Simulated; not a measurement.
Single-point calculation of Ta27SeN26 (charge +1) (part 1 of 2)

Ta27SeN26 (defect cell, 54 atoms in the cell, total charge +1), computed with DFT PBE, scalar-relativistic, plane waves, PAW, spin-polarised.

The structure derives from an entry of the Crystallography Open Database.

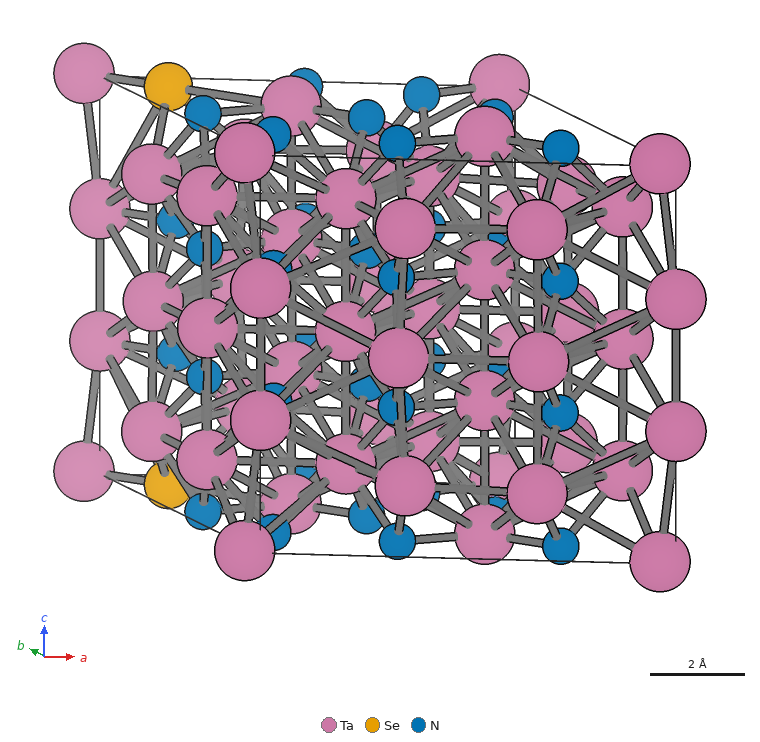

Fig. 1: The structure (ball-and-stick view of the cell of the calculation, seen slightly off an axis). An atom can appear more than once, as a periodic image.

### Summary

```tsv
quantity	value
outcome	converged
electrons treated	496
free energy	−283699.9327 eV
Fermi energy	20.032 eV
gap on the k-point mesh	none (metallic)
net moment of the cell	0.00 μB
integrated absolute moment	0.00 μB
largest force (length of the vector)	0.102 eV/Å
hardware	8 threads of Arm Neoverse V2, 24 GiB of memory available, shared host
wall time	4.6 min (CPU time 35 min)
peak memory	7.6 GiB
```

### Remarks

Warnings of the run: starting moments were lost or changed. The cell is charged and computed with a neutralising background, so its energy and pressure depend on the cell and aren't those of a real crystal. Spin–orbit coupling is left out, which matters for Ta.

### The input
```yaml
crystal:
  lattice:
    - [7.7865, 4.495538, 0.0]
    - [-7.7865, 4.495538, 0.0]
    - [0.0, 0.0, 8.724]
  atoms:
    - { symbol: Ta, position: [-0.0268259814, 0.0276406404, 0.0001426885] }
    - { symbol: Ta, position: [0.000773388, 1.04354e-05, 0.3339001915] }
    - { symbol: Ta, position: [0.0007786717, -2.6036e-06, 0.6662079682] }
    - { symbol: Ta, position: [0.3324954992, 0.6682675602, -0.000125229] }
    - { symbol: Ta, position: [0.3338920199, 0.6668867969, 0.3337280719] }
    - { symbol: Ta, position: [0.3338962651, 0.6668692224, 0.6659858723] }
    - { symbol: Ta, position: [0.6688046262, 0.3320208479, 7.68522e-05] }
    - { symbol: Ta, position: [0.6684547942, 0.3323099854, 0.3358264087] }
    - { symbol: Ta, position: [0.6684584874, 0.3322990569, 0.6644491795] }
    - { symbol: Ta, position: [0.3361116665, 0.3357058273, 0.1666277167] }
    - { symbol: Ta, position: [0.3347192268, 0.3351191498, 0.5000119935] }
    - { symbol: Ta, position: [0.3360908137, 0.3356890218, 0.833409209] }
    - { symbol: Ta, position: [0.6662406031, -0.0004056616, 0.1683832185] }
    - { symbol: Ta, position: [0.6696619814, -0.0005981154, 0.5000053463] }
    - { symbol: Ta, position: [0.666238709, -0.0004384316, 0.8316326581] }
    - { symbol: Ta, position: [-0.0109735181, 0.6470466775, 0.1765701943], spin: 0.2 }
    - { symbol: Ta, position: [0.0007208579, 0.6678822288, 0.5000170834] }
    - { symbol: Ta, position: [-0.0109764348, 0.6470145034, 0.8234662201], spin: 0.2 }
    - { symbol: Ta, position: [0.3537967883, 1.0117741947, 0.1765648053], spin: 0.2 }
    - { symbol: Ta, position: [0.3328777164, 1.0000391931, 0.5000256952] }
    - { symbol: Ta, position: [0.3538203878, 1.0117662294, 0.8234869847], spin: 0.2 }
    - { symbol: Ta, position: [0.6650996521, 0.6646869728, 0.1666364627] }
    - { symbol: Ta, position: [0.6656519422, 0.6660241364, 0.5000139393] }
    - { symbol: Ta, position: [0.6651092888, 0.6647039385, 0.8334030635] }
    - { symbol: Ta, position: [0.0011953603, 0.3345430279, 0.1683967238] }
    - { symbol: Ta, position: [0.001343624, 0.3311236313, 0.5000151831] }
    - { symbol: Ta, position: [0.0012117889, 0.3345269533, 0.8316391819] }
    - { symbol: Se, position: [0.1196326683, 0.8811932386, -6.5401e-06], spin: 0.2 }
    - { symbol: "N", position: [0.1322722253, 0.8685015732, 0.3330498286] }
    - { symbol: "N", position: [0.1322643483, 0.8684876549, 0.6669896658] }
    - { symbol: "N", position: [0.4637515103, 0.5370477764, 2.8501e-05] }
    - { symbol: "N", position: [0.4646079075, 0.5361720498, 0.3328154495] }
    - { symbol: "N", position: [0.4646088596, 0.5361638272, 0.6672647208] }
    - { symbol: "N", position: [0.8009045481, 0.1998562857, -2.20073e-05] }
    - { symbol: "N", position: [0.7997431728, 0.2010260175, 0.3344493218] }
    - { symbol: "N", position: [0.7997502099, 0.2010067453, 0.6655933485] }
    - { symbol: "N", position: [0.4103298039, 0.2071042823, 1.29807e-05] }
    - { symbol: "N", position: [0.4073262191, 0.206063721, 0.3368086914] }
    - { symbol: "N", position: [0.4073300964, 0.2060645244, 0.6632243783] }
    - { symbol: "N", position: [0.7221198275, 0.8626542638, 2.7605e-06] }
    - { symbol: "N", position: [0.7385863826, 0.8673058878, 0.3332514959] }
    - { symbol: "N", position: [0.7385967794, 0.8673136343, 0.6667138737] }
    - { symbol: "N", position: [0.068652888, 0.5338502598, 3.62707e-05] }
    - { symbol: "N", position: [0.0718800001, 0.5324187616, 0.3389797688] }
    - { symbol: "N", position: [0.0718859992, 0.5324135135, 0.6611018334] }
    - { symbol: "N", position: [0.1381093143, 0.2786762784, 2.5001e-06] }
    - { symbol: "N", position: [0.1334548928, 0.2621965953, 0.3332363531] }
    - { symbol: "N", position: [0.1334503479, 0.2621789031, 0.6667269191] }
    - { symbol: "N", position: [0.4669232315, -0.067874801, 5.12226e-05] }
    - { symbol: "N", position: [0.4683614707, -0.0711083363, 0.3390016235] }
    - { symbol: "N", position: [0.4683695441, -0.0711242046, 0.6610651696] }
    - { symbol: "N", position: [0.7937031261, 0.5904932324, 1.72022e-05] }
    - { symbol: "N", position: [0.7947398049, 0.5934485516, 0.3367779069] }
    - { symbol: "N", position: [0.7947437069, 0.5934367689, 0.6632498135] }
magnetization:
  spin_polarized: true
total_charge: 1
basis:
  ecutwfc: 420
  fft_grid_basis: typed
kpoints:
  mp_grid: { grid: [3, 3, 2] }
hamiltonian:
  xc: pbe
  pseudopotentials: { kind: paw }
scf:
  occupations: { method: gaussian, width: 0.05 }
output:
  forces: true
  stress: false
  eigenvalues: true
  bader: true
  write_density: true
  volumetric_format: npy
  populations: true
```

Launch command:
```bash
dft run input.yaml --threads 8 --pin off --max-ram 16384MiB --backend cpu --events-out ev --progress --plain --runs-dir out
```

### Output
```
Engine: dft, aarch64-unknown-linux-gnu
Pseudopotentials: kind: paw
Pseudopotential: Ta, paw, valence charge 13, recommended cutoff 420 eV (normal), Ta.paw
Pseudopotential: Se, paw, valence charge 16, recommended cutoff 420 eV (normal), Se.paw
Pseudopotential: N, paw, valence charge 5, recommended cutoff 420 eV (normal), N.paw
Functional definition: PBE
  parameter kappa = 0.804
  parameter beta = 0.06672455060314922
  exchange = pbe_x(kappa = kappa, mu = beta*pi^2/3)
  correlation = pbe_c(beta = beta)
Crystal: 54 atoms, lattice volume = 610.759 Å³
Basis set: ecut = 420 eV, 11873 PW (Γ), exchange–correlation on 128×128×120 points (8 copies of the dense FFT grid, shifted against one another)
Bands: 303, of which v1, the nominal top of the filled ones, is band 248 counted from 1 (247 counted from 0)
Symmetry: 1 space group operations
Space group: P1 (ITA 1), of the structure as read, at distance tolerance 8.5e-5 Å
Magnetic group: BNS 1.1 (UNI 1), of the structure as read, at distance tolerance 8.5e-5 Å
k-points: 10 of 18 (time reversal used)
Non-local potential: Ta, projectors of the file, l = 0: 3, l = 1: 2, l = 2: 2, l = 3: 1
Non-local potential: Se, projectors of the file, l = 0: 2, l = 1: 2, l = 2: 3, l = 3: 1
Non-local potential: N, projectors of the file, l = 0: 2, l = 1: 2, l = 2: 1
PAW form: soft (Blöchl's): semilocal exchange-correlation on the pseudo side does not see the compensation charge
PAW one-centre angular grid: Ta, 590 points (default); XC on 64 Gauss nodes
PAW one-centre angular grid: Se, 590 points (default); XC on 64 Gauss nodes
PAW one-centre angular grid: N, 110 points (default); XC on 64 Gauss nodes
Initial density: superposition of atomic densities (chi_scale 0.1, normalization cell, long waves kept (reshape's long-wave potential 0.08 eV rms))
Starting moments: Σ|m| = 1 μB on 5 of 54 sites
Initial wavefunctions: pseudopotential atomic-orbital guess
Functional: x = pbe(κ = 0.804, μ = 0.2195149727645171), c = pbe(β = 0.06672455060314922)
SCF iter   1: F=—  HF=-283705.611485 eV  |F-HF|=—  |Δ(HF+E_count)|=         —  Δρ=3.67e-2 (↑3.67e-2 ↓3.63e-2)  dr2=4.10e1  dr2_m=2.68e-2  M=0.016 μB ∫|m|=0.169 μB  β_m=0.30  ethr=3.10e-3  ⟨swp⟩=5.8  Hψ=20497  notcnv=0  defer=241
Mixer restart at iter 1: flushing history
preconditioner: auto → Kerker (q_TF=auto, 2.635 Å⁻¹)  [metal: Δε(μ)=0.009 eV  Ē_g=9.941 eV  σ=0.050 eV  W_gap=0.10  n_scr=198 (ndim 8)  ℏωp=24.7 eV  f_vac=0.000  D(μ)=4.54/eV (n_scr^D=20)]
spin=Collinear: Kerker preconditioning applied to the charge; magnetization (m = ρ↑ − ρ↓) channel mixes plain (no charge-response kernel on spin).
SCF iter   2: F=—  HF=-283700.439812 eV  |F-HF|=—  |Δ(HF+E_count)|=    5.17e0  Δρ=2.30e-2 (↑2.30e-2 ↓2.27e-2)  dr2=1.43e1  dr2_m=1.37e-2  M=0.025 μB ∫|m|=0.127 μB  β_m=0.50  ethr=3.10e-3  ⟨swp⟩=2.1  Hψ=9197  notcnv=0  defer=960
SCF iter   3: F=—  HF=-283699.624556 eV  |F-HF|=—  |Δ(HF+E_count)|=   8.15e-1  Δρ=8.43e-3 (↑8.38e-3 ↓8.43e-3)  dr2=1.18e0  dr2_m=1.20e-3  M=0.008 μB ∫|m|=0.053 μB  β_m=0.70  ethr=2.88e-3  ⟨swp⟩=2.2  Hψ=8322  notcnv=0  defer=964
SCF iter   4: F=—  HF=-283699.943813 eV  |F-HF|=—  |Δ(HF+E_count)|=   3.19e-1  Δρ=1.67e-3 (↑1.67e-3 ↓1.67e-3)  dr2=1.39e-1  dr2_m=1.20e-5  M=-0.001 μB ∫|m|=0.011 μB  β_m=0.85  ethr=2.38e-4  ⟨swp⟩=2.8  Hψ=10767  notcnv=0  defer=972
SCF iter   5: F=—  HF=-283699.929131 eV  |F-HF|=—  |Δ(HF+E_count)|=   1.47e-2  Δρ=5.29e-4 (↑5.29e-4 ↓5.24e-4)  dr2=1.55e-2  dr2_m=7.85e-7  M=-0.000 μB ∫|m|=0.002 μB  β_m=0.89  ethr=2.80e-5  ⟨swp⟩=2.0  Hψ=7426  notcnv=0  defer=972
SCF iter   6: F=—  HF=-283699.932962 eV  |F-HF|=—  |Δ(HF+E_count)|=   3.83e-3  Δρ=2.78e-4 (↑2.77e-4 ↓2.78e-4)  dr2=2.54e-3  dr2_m=6.18e-8  M=-0.000 μB ∫|m|=0.001 μB  β_m=0.94  ethr=3.12e-6  ⟨swp⟩=2.0  Hψ=10482  notcnv=0  defer=972
SCF iter   7: F=—  HF=-283699.932988 eV  |F-HF|=—  |Δ(HF+E_count)|=   2.65e-5  Δρ=1.22e-4 (↑1.21e-4 ↓1.22e-4)  dr2=5.98e-4  dr2_m=3.04e-9  M=-0.000 μB ∫|m|=0.000 μB  β_m=0.91  ethr=5.12e-7  ⟨swp⟩=2.0  Hψ=10484  notcnv=0  defer=972
SCF iter   8: F=—  HF=-283699.932883 eV  |F-HF|=—  |Δ(HF+E_count)|=   1.05e-4  Δρ=3.62e-5 (↑3.62e-5 ↓3.60e-5)  dr2=1.12e-4  dr2_m=1.57e-9  M=-0.000 μB ∫|m|=0.000 μB  β_m=0.89  ethr=1.21e-7  ⟨swp⟩=2.0  Hψ=10480  notcnv=0  defer=972
SCF iter   9: F=—  HF=-283699.932880 eV  |F-HF|=—  |Δ(HF+E_count)|=   3.79e-6  Δρ=1.57e-5 (↑1.57e-5 ↓1.55e-5)  dr2=2.21e-5  dr2_m=3.79e-10  M=0.000 μB ∫|m|=0.000 μB  β_m=0.94  ethr=2.26e-8  ⟨swp⟩=2.0  Hψ=10482  notcnv=0  defer=972
SCF iter  10: F=—  HF=-283699.932736 eV  |F-HF|=—  |Δ(HF+E_count)|=   1.43e-4  Δρ=6.34e-6 (↑6.34e-6 ↓6.30e-6)  dr2=2.21e-6  dr2_m=8.19e-11  M=0.000 μB ∫|m|=0.000 μB  β_m=0.90  ethr=4.45e-9  ⟨swp⟩=2.0  Hψ=10482  notcnv=0  defer=972
SCF iter  11: F=—  HF=-283699.932736 eV  |F-HF|=—  |Δ(HF+E_count)|=   5.43e-7  Δρ=2.70e-6 (↑2.70e-6 ↓2.70e-6)  dr2=2.89e-7  dr2_m=6.99e-12  M=0.000 μB ∫|m|=0.000 μB  β_m=0.83  ethr=4.45e-10  ⟨swp⟩=2.0  Hψ=10484  notcnv=0  defer=972
SCF iter  12: F=—  HF=-283699.932736 eV  |F-HF|=—  |Δ(HF+E_count)|=   4.34e-8  Δρ=1.02e-6 (↑1.02e-6 ↓1.02e-6)  dr2=4.29e-8  dr2_m=1.12e-12  M=0.000 μB ∫|m|=0.000 μB  β_m=0.90  ethr=5.84e-11  ⟨swp⟩=2.0  Hψ=10482  notcnv=0  defer=972
SCF iter  13: F=-283699.932736 eV  HF=-283699.932736 eV  |F-HF|=5.94e-9  |Δ(HF+E_count)|=   1.40e-9  Δρ=3.94e-7 (↑3.94e-7 ↓3.91e-7)  dr2=7.55e-9  dr2_m=3.22e-13  M=0.000 μB ∫|m|=0.000 μB  ethr=8.65e-12  ⟨swp⟩=10.7  Hψ=25444  notcnv=0
SCF 1 converged in 13 iterations: F = -283699.932736 eV  dr2 = 7.55e-9
  greatest PAW one-centre occupation: 1.000 electrons in one spin orbital (limit 2), on the Se atom at site 27 (counted from 0), in its partial waves of l = 2
```

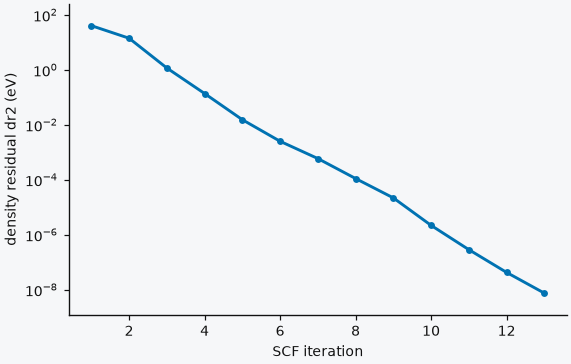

Fig. 2: Convergence of the self-consistent field: density residual dr2 against the SCF iteration. The residual falls at every step.

```
WARN: the starting moments were not kept: the SCF closed with an absolute magnetisation of 2.1e-6 μB, where they sum to 1 μB in size (5 sites). That is at most 0.1 of that sum. Measured as dr2_m measures the in/out step, that magnetisation stands 7.7e-14 eV from none, at or under the dr2_threshold of 1.0e-7 eV: it is no larger than a step whose dr2_m would equal this threshold. The system may hold no moment; this SCF shows only that its start led to no more than that. To try another start: raise the starting moments (crystal.atoms[].spin, magnetization.per_species, magnetization.initial_magnetization, or on a non-collinear deck that types none of these the spinor_matrix: blocks that start its atoms; where the total moment is fixed, keep their sum and leave initial_magnetization as it is; typed ones take the place of any that the run laid by itself, positive ones on a crystal's lanthanoids without a Hubbard term where scf.initial_density.shell_occupations: [] is typed) or, if the notice of its spin-set hold's release reads "site moments contracting" or "site moments show no strong build", lengthen the hold (scf.mixing.spin_hold: { on: { confirm: 4 } }). Each may lead to a state that holds a moment. A second SCF, from the converged charge density, with the starting moments and any scf.initial_density.shell_occupations laid on it anew, would have followed, and was not run: the deck does not ask for one (magnetization.retry_lost_moments is false, the default). To let it run, set magnetization.retry_lost_moments: true and run the deck again, where that key's refused combinations let it; where memory then withholds it, that run's warning says so.
SCF converged after 13 iterations
Magnetization: 0.0000 μB (248.0000 up, 248.0000 down)
Absolute magnetization: 0.0000 μB (∫|ρ↑−ρ↓|, with the PAW one-centre terms)
Spin contamination: 0.0000 ħ² per cell (⟨S²⟩ above its minimum at these occupations)
Per-site moments (μB) at R_I (Å): [(1.6935502917427103e-8, 0.8194553150449689), (1.6232586785234935e-9, 0.8421479328785921), (1.083057480031656e-9, 0.8421314756916461), (2.876203840380254e-9, 0.8430543921989233), (3.568247656170754e-9, 0.8397036478470024), (4.296070950318993e-9, 0.8396692224917642), (-1.3419297623253986e-9, 0.8303514352805744), (4.135412761862527e-9, 0.838887376040437), (3.7582075962379855e-9, 0.8388917415879142), (-7.642899652685104e-9, 0.8850082910210844), (3.213994475075975e-9, 0.8805914018282484), (-8.366871817670697e-9, 0.8849308912909337), (-4.40741423980425e-9, 0.8793874961249653), (-1.5984496653171e-10, 0.8753511702158029), (-4.34141963958639e-9, 0.8792809891335509), (8.561763648665814e-8, 0.8645184818144036), (-1.0240296266036826e-8, 0.8886163936129214), (8.516716961831163e-8, 0.8643615791470274), (8.57041088031177e-8, 0.8644924876240662), (-9.61468539372216e-9, 0.8886159069167323), (8.502607591300863e-8, 0.8644350665523381), (-6.122769045448649e-9, 0.8850492677093935), (2.423627747077917e-9, 0.8806864674008041), (-6.7315251373385055e-9, 0.8849799064951268), (-3.006601753146187e-9, 0.8793300083129962), (-6.373591768067915e-10, 0.8754002440677535), (-3.071801612712109e-9, 0.879179736325173), (-2.3770933325594614e-8, 0.9407942536287375), (-3.573538994023403e-8, 0.8447681919234425), (-3.4410218761486145e-8, 0.8447278871191585), (-1.1621296778382514e-8, 0.8430543921989233), (-1.7160763664505526e-9, 0.8397036478470024), (-4.2927492824745393e-10, 0.8396692224917642), (-6.752702038987594e-9, 0.8487994377657815), (-3.894243181195494e-9, 0.8433788848661521), (-2.736810909569412e-9, 0.8434119154878377), (-4.7561100413194626e-8, 0.8303580597282785), (-2.2768401069813102e-8, 0.838887376040437), (-2.2100715571470285e-8, 0.8388917415879142), (-1.4840945191890215e-8, 0.8195416223125684), (-3.9869438641703325e-9, 0.8421510867208808), (-3.362940710788373e-9, 0.8421329196482502), (-5.423225020984575e-8, 0.8474951054271617), (-2.5792295454335422e-8, 0.8418747154409886), (-2.5735678472366706e-8, 0.8418397751844514), (-1.4224241976307876e-8, 0.8194553150449689), (-3.5729595939548503e-9, 0.8421479328785921), (-3.047292917349124e-9, 0.8421314756916461), (-5.303227645489738e-8, 0.8475435270390774), (-2.6202736747113323e-8, 0.8418538008015929), (-2.5409539273051764e-8, 0.8418317806420954), (-4.71419589871754e-8, 0.8303514352805744), (-2.3306681703066988e-8, 0.8389166209219706), (-2.2765263473592797e-8, 0.8389179480820391)]
Free energy (F): -283699.932736 eV
Harris-Foulkes:  -283699.932736 eV  (|F-HF|=5.94e-9)
Internal energy: -283699.919355 eV  (E = F + TS)
E sigma→0 (E₀):  -283699.926045 eV
Entropy (-TS):   -0.013381 eV (-0.248 meV/atom)
Fermi energy:    20.032065 eV
--- Per-component energies (eV) ---
  E_band       = -2069.598671
  E_kinetic    = 13501.785198
  E_local      = -20028.459033  (includes V_loc(G=0)·N_el)
  E_nonlocal   = 986.087771
  E_hartree    = 7232.471594
  E_xc         = -7601.242421
  E_vxc        = -7643.838231  (∫ρ·V_xc dr)
  E_paw        = -231944.646030  (= ΣΔE_a)
  E_vpaw       = -3350.123888  (= ΣTr[D̂ρ^β])
  E_aug_tail   = 0.007026  (compensation charges beyond the density's cutoff)
  E_ewald      = -45845.923459
  E_smearing   = -0.013381  (= −TS)
  E_closure    = 0.000000  (closes the sum)
  E_deformation_potential = 26.989648  (in the stress; not in F)
  Σ components = -283699.932736   (vs F -283699.932736, Δ=0.00e0)
--- Forces (eV/Å), atoms counted from 1 ---
  atom   1  Ta     0.04026494    -0.00488511    -0.01295972
  atom   2  Ta     0.05291423    -0.00014771    -0.03340884
  atom   3  Ta     0.05109251     0.00024829     0.02623177
  atom   4  Ta    -0.02875747     0.00177697     0.01667685
  atom   5  Ta     0.03652919    -0.00069036     0.02724171
  atom   6  Ta     0.03442409     0.00055806     0.01083099
  atom   7  Ta    -0.01994929    -0.00261886    -0.00467576
  atom   8  Ta    -0.01740198     0.00207462    -0.02678651
  atom   9  Ta    -0.01748299     0.00226961    -0.00300091
  atom  10  Ta     0.00256082    -0.03980714     0.09224844
  atom  11  Ta    -0.02590467    -0.01217562     0.00095585
  atom  12  Ta     0.00460435    -0.03713723    -0.09522824
  atom  13  Ta     0.00898103    -0.04174750     0.06647324
  atom  14  Ta     0.04896039    -0.03252500     0.00187610
  atom  15  Ta     0.00925903    -0.03862610    -0.06345277
  atom  16  Ta    -0.04860342     0.02542943     0.03539531
  atom  17  Ta     0.01458177    -0.06849623     0.00166712
  atom  18  Ta    -0.05166767     0.02702989    -0.03345006
  atom  19  Ta    -0.05759226    -0.02910944     0.04056418
  atom  20  Ta     0.01331673     0.07092996     0.00041205
  atom  21  Ta    -0.05898099    -0.02821822    -0.04319959
  atom  22  Ta     0.00061093     0.03665613     0.09017848
  atom  23  Ta    -0.02521000     0.01422565     0.00081749
  atom  24  Ta     0.00342671     0.03444564    -0.09393749
  atom  25  Ta     0.00330467     0.04026209     0.06227667
  atom  26  Ta     0.05280920     0.03444224     0.00077624
  atom  27  Ta     0.00373524     0.03881767    -0.06458426
  atom  28  Se     0.04729372    -0.00015933     0.00290093
  atom  29  N     -0.02619092     0.00140503    -0.01316063
  atom  30  N     -0.02490634     0.00265890     0.01629767
  atom  31  N      0.00079494    -0.00036632    -0.00628943
  atom  32  N     -0.00902577     0.00015929     0.01873654
  atom  33  N     -0.00854175     0.00047769    -0.03364181
  atom  34  N     -0.01899561     0.00195194     0.00618535
  atom  35  N      0.00243278     0.00011489     0.00467986
  atom  36  N      0.00113769     0.00052200    -0.00202850
  atom  37  N     -0.00843618     0.00040246     0.00271565
  atom  38  N      0.02649404     0.00915136    -0.01212469
  atom  39  N      0.02658078     0.00732720     0.01844204
  atom  40  N     -0.00306530     0.01172389     0.00475758
  atom  41  N     -0.01946681     0.02484045     0.03367064
  atom  42  N     -0.01738300     0.02392073    -0.02130391
  atom  43  N      0.02663576     0.00554309    -0.00641180
  atom  44  N     -0.01451932     0.02810382    -0.03142780
  atom  45  N     -0.01279737     0.02657030     0.01458313
```
